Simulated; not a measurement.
**Single-point calculation, with input and output: TaN (part 1 of 2)**

- system: TaN (slab, 24 atoms in the cell)
- method: DFT PBEsol, scalar-relativistic, plane waves, PAW, no spin polarisation

The structure derives from an entry of the Crystallography Open Database. It belongs to a series of runs on one base structure; here: (2 1 0) slab cut from the bulk. Figures and captions count atoms from 1; the log counts them from 0 in places.

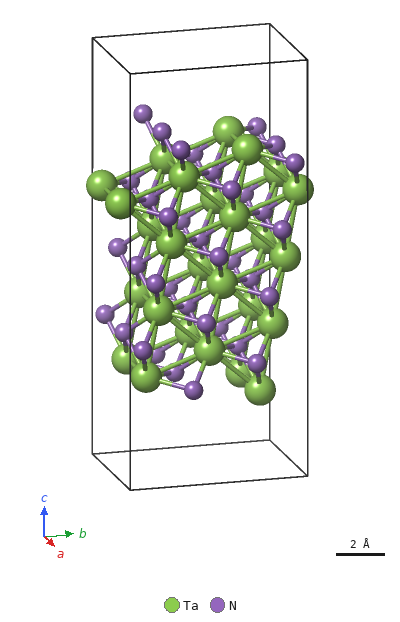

The input geometry (ball-and-stick view of the 2 × 1 repeat of the cell, with the vacuum cut short, seen slightly off an axis). An atom can appear more than once, as a periodic image.

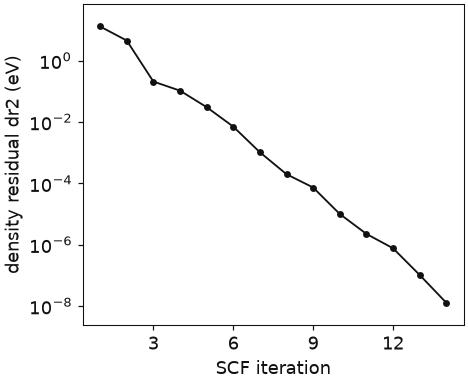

Convergence of the self-consistent field: density residual dr2 against the SCF iteration. The residual falls at every step.

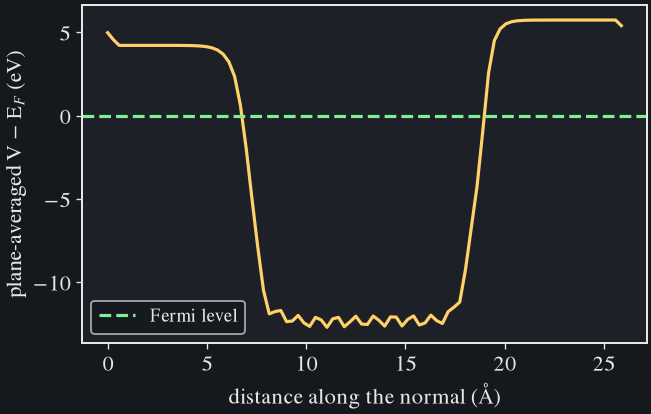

Plane average of the electrostatic potential energy of an electron across the cell, from the Fermi level. The vacuum level lies 5.74 eV above the Fermi level on the upper side and 4.22 eV on the lower.

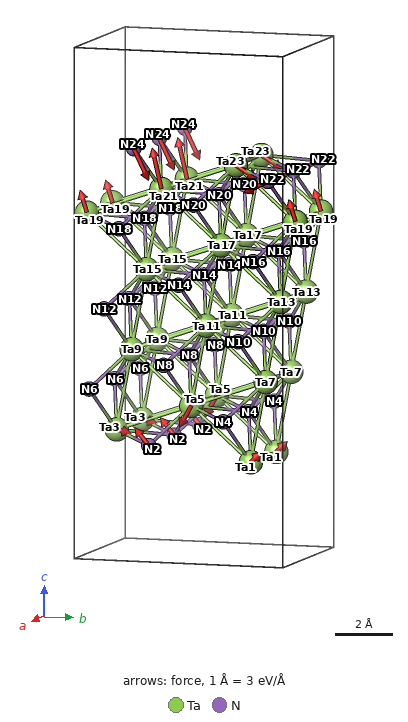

Forces on the atoms as red arrows (ball-and-stick view of the 2 × 1 repeat of the cell, with the vacuum cut short, seen slightly off an axis; atoms are numbered from 1 in the order of the input); the smallest are left out. The largest act on Ta21 (4.54 eV/Å); N24 (3.81 eV/Å); N22 (3.09 eV/Å); Ta23 (2.79 eV/Å), among others. The geometry is not a stationary point of this energy.

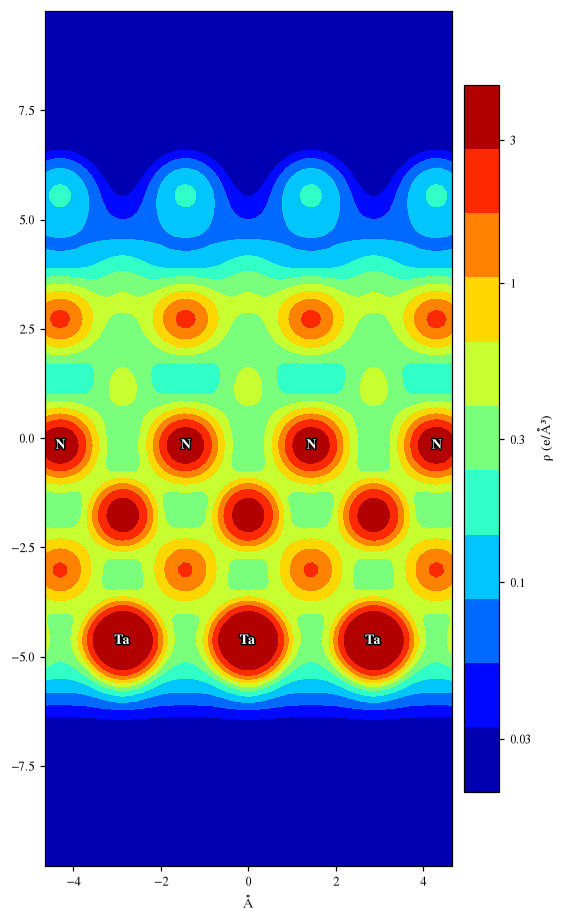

Valence electron density on the (010) plane of the calculation cell, a cut from vacuum to vacuum. Atoms in the plane: Ta and N. Ta–Ta (2.87 Å): the density is about 0.31 e/Å³ at the midpoint. The density dies away to nearly zero in the vacuum. The fields are those of the smooth PAW valence density.

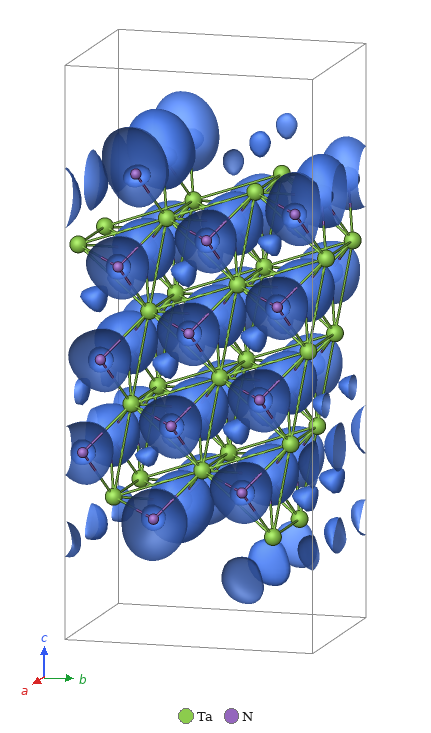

Isosurface of the electron localisation function at 0.6 (blue), seen slightly off an axis. Core shells and regions of very low density are left out. Sticks mark near contacts. Profiles from the grid: Ta–N (2.22 Å): the ELF is about 0.20 at the midpoint (no shared pair; the contact is polar). Ta–Ta (2.87 Å): the ELF is about 0.40 at the midpoint (no shared electron pair).

The input that produced these results follows, with the program's output.

Input
```yaml
crystal:
  lattice:
    - [2.8707276425, 0.0, 0.0]
    - [0.0, 7.7361478488, 0.0]
    - [0.0, 0.0, 26.1661676075]
  atoms:
    - { symbol: Ta, position: [0.5, 0.7857142857, 0.2866296705] }
    - { symbol: "N", position: [0.0, 0.3571428571, 0.311014851] }
    - { symbol: Ta, position: [0.5, 0.1428571429, 0.3232074413] }
    - { symbol: "N", position: [0.0, 0.7142857143, 0.3475926218] }
    - { symbol: Ta, position: [0.5, 0.5, 0.3597852121] }
    - { symbol: "N", position: [0.0, 0.0714285714, 0.3841703926] }
    - { symbol: Ta, position: [0.5, 0.8571428571, 0.3963629828] }
    - { symbol: "N", position: [0.0, 0.4285714286, 0.4207481633] }
    - { symbol: Ta, position: [0.5, 0.2142857143, 0.4329407536] }
    - { symbol: "N", position: [0.0, 0.7857142857, 0.4573259341] }
    - { symbol: Ta, position: [0.5, 0.5714285714, 0.4695185244] }
    - { symbol: "N", position: [0.0, 0.1428571429, 0.4939037049] }
    - { symbol: Ta, position: [0.5, 0.9285714286, 0.5060962951] }
    - { symbol: "N", position: [0.0, 0.5, 0.5304814756] }
    - { symbol: Ta, position: [0.5, 0.2857142857, 0.5426740659] }
    - { symbol: "N", position: [0.0, 0.8571428571, 0.5670592464] }
    - { symbol: Ta, position: [0.5, 0.6428571429, 0.5792518367] }
    - { symbol: "N", position: [0.0, 0.2142857143, 0.6036370172] }
    - { symbol: Ta, position: [0.5, 0.0, 0.6158296074] }
    - { symbol: "N", position: [0.0, 0.5714285714, 0.6402147879] }
    - { symbol: Ta, position: [0.5, 0.3571428571, 0.6524073782] }
    - { symbol: "N", position: [0.0, 0.9285714286, 0.6767925587] }
    - { symbol: Ta, position: [0.5, 0.7142857143, 0.688985149] }
    - { symbol: "N", position: [0.0, 0.2857142857, 0.7133703295] }
basis:
  ecutwfc: 420
kpoints:
  mp_grid: { grid: [12, 5, 1] }
hamiltonian:
  xc: pbesol
scf:
  occupations: { method: gaussian, width: 0.1 }
output:
  forces: true
  stress: true
  eigenvalues: true
  write_density: true
  write_potential: true
  elf: true
  volumetric_format: npy
efield:
  axis: 3
  dipole_correction: true
  ramp_width: 0.04
```

Launch command:
```bash
dft run input.yaml --threads 2 --pin off --max-ram 5120MiB --backend cpu --events-out ev --progress --plain --runs-dir out
```

The program's output
```
Engine: dft, x86_64-unknown-linux-gnu
Pseudopotentials: kind: paw
Pseudopotential: Ta, paw, valence charge 13, recommended cutoff 420 eV (normal), Ta.paw
Pseudopotential: N, paw, valence charge 5, recommended cutoff 420 eV (normal), N.paw
Functional definition: PBEsol
  exchange = pbesol_x
  correlation = pbesol_c
Crystal: 24 atoms, lattice volume = 581.108 Å³
Basis set: ecut = 420 eV, 11343 PW (Γ), exchange–correlation on 40×108×360 points (8 copies of the dense FFT grid, shifted against one another)
Bands: 132, of which v1, the nominal top of the filled ones, is band 108 counted from 1 (107 counted from 0)
Symmetry: 2 space group operations
Space group: Pm (ITA 6), of the structure as read, at distance tolerance 8.3e-5 Å
k-points: 21 of 60 (time reversal used)
Non-local potential: Ta, projectors of the file, l = 0: 3, l = 1: 2, l = 2: 2, l = 3: 1
Non-local potential: N, projectors of the file, l = 0: 2, l = 1: 2, l = 2: 1
PAW form: soft (Blöchl's): semilocal exchange-correlation on the pseudo side does not see the compensation charge
PAW frozen core: Ta, regenerated for the run's functional, and the local potential with it (the file was generated under x = pbe(κ = 0.804, μ = 0.2195149727645171), c = pbe(β = 0.06672455060314922))
PAW frozen core: N, regenerated for the run's functional, and the local potential with it (the file was generated under x = pbe(κ = 0.804, μ = 0.2195149727645171), c = pbe(β = 0.06672455060314922))
PAW one-centre angular grid: Ta, 590 points (default); XC on 64 Gauss nodes
PAW one-centre angular grid: N, 110 points (default); XC on 64 Gauss nodes
Initial density: superposition of atomic densities (neutral atoms: chi_scale 0, normalization atom), corrected by the library's trained network
Initial wavefunctions: pseudopotential atomic-orbital guess
Functional: x = pbesol(κ = 0.804, μ = 0.12345679012345678), c = pbesol(β = 0.046)
```

Run time: the PBEsol single point behind this (24 atoms in its input) took 86 s of wall time on 2 threads of Intel Xeon 6975P-C (Granite Rapids), with a peak memory of 1.9 GiB. The host was shared with other jobs. The program was a development build.
